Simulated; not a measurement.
Geometry relaxation of Co (part 3 of 3)

Co (slab, 3 atoms in the cell); DFT PBEsol, scalar-relativistic, plane waves, PAW, spin-polarised; cutoff 420 eV, 12×12×1 k-mesh, Gaussian smearing of 0.1 eV, collinear spins. The structure derives from a Materials Project entry. The input holds or restrains some coordinates. It belongs to a series of runs on one base structure; here: clean slab, lower half held.

Geometry of the input (Å; fractional positions):
```
2.4564  0.0000  0.0000
-1.2282  2.1273  0.0000
0.0000  0.0000  20.9695
Co 0.6667  0.3333  0.4054
Co 0.3333  0.6667  0.5000
Co 0.6667  0.3333  0.5946
```

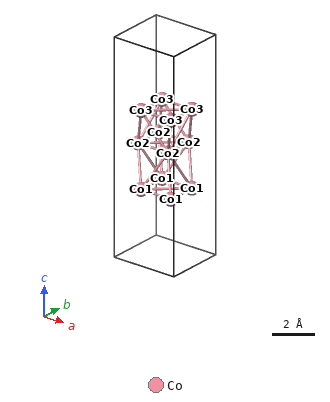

The geometry at step 3 of the log (ball-and-stick view of the 2 × 2 repeat of the cell, with the vacuum cut short, seen slightly off an axis; atoms are numbered from 1 in the order of the input).

### Trajectory as extended XYZ (Å, eV, eV/Å), 4 frames, from step=1 to step=4
```
3
Lattice="2.4564 0.0000 0.0000 -1.2282 2.1273 0.0000 0.0000 0.0000 20.9695" Properties=species:S:1:pos:R:3:forces:R:3 step=1 energy=-15277.29524
Co    1.2282    0.7091    8.5000    0.0000   0.0000   0.1993
Co    0.0000    1.4182   10.4847    0.0000   0.0000   0.0005
Co    1.2282    0.7091   12.4695    0.0000   0.0000  -0.2000
3
Lattice="2.4564 0.0000 0.0000 -1.2282 2.1273 0.0000 0.0000 0.0000 20.9695" Properties=species:S:1:pos:R:3:forces:R:3 step=2 energy=-15277.29917
Co    1.2282    0.7091    8.5000    0.0000   0.0000   0.1211
Co    0.0000    1.4182   10.4725    0.0000   0.0000  -0.0001
Co    1.2282    0.7091   12.4450    0.0000   0.0000  -0.1211
3
Lattice="2.4564 0.0000 0.0000 -1.2282 2.1273 0.0000 0.0000 0.0000 20.9695" Properties=species:S:1:pos:R:3:forces:R:3 step=3 energy=-15277.30131
Co    1.2282    0.7091    8.5000    0.0000   0.0000   0.0098
Co    0.0000    1.4182   10.4563    0.0000   0.0000  -0.0011
Co    1.2282    0.7091   12.4124    0.0000   0.0000  -0.0088
3
Lattice="2.4564 0.0000 0.0000 -1.2282 2.1273 0.0000 0.0000 0.0000 20.9695" Properties=species:S:1:pos:R:3:forces:R:3 step=4 energy=-15277.30131
Co    1.2282    0.7091    8.5000    0.0000   0.0000   0.0098
Co    0.0000    1.4182   10.4563    0.0000   0.0000  -0.0011
Co    1.2282    0.7091   12.4124    0.0000   0.0000  -0.0088
```

### Results in brief

| quantity | value |
| --- | --- |
| outcome | converged under the restraints of the input |
| electrons treated | 51 |
| free energy | −15277.3013 eV |
| work function, top face | 5.12 eV |
| work function, bottom face | 5.12 eV |
| Fermi energy | 1.990 eV |
| gap on the k-point mesh | none (metallic) |
| net moment of the cell | 5.09 μB |
| integrated absolute moment | 5.51 μB |
| final volume | 109.58 Å³ |
| work function (upper face) | 5.12 eV |
| largest force (length of the vector) at the end, held atoms and coordinates included | 0.010 eV/Å |
| hardware | 1 thread of Intel Xeon @ 2.50GHz (Skylake/Cascade Lake), 32 GiB of memory available, shared host |
| wall time | 77 s |
| peak memory | 0.44 GiB |

### Notes

Warnings of the run: the exchange-correlation potential is rough where the density is thin.
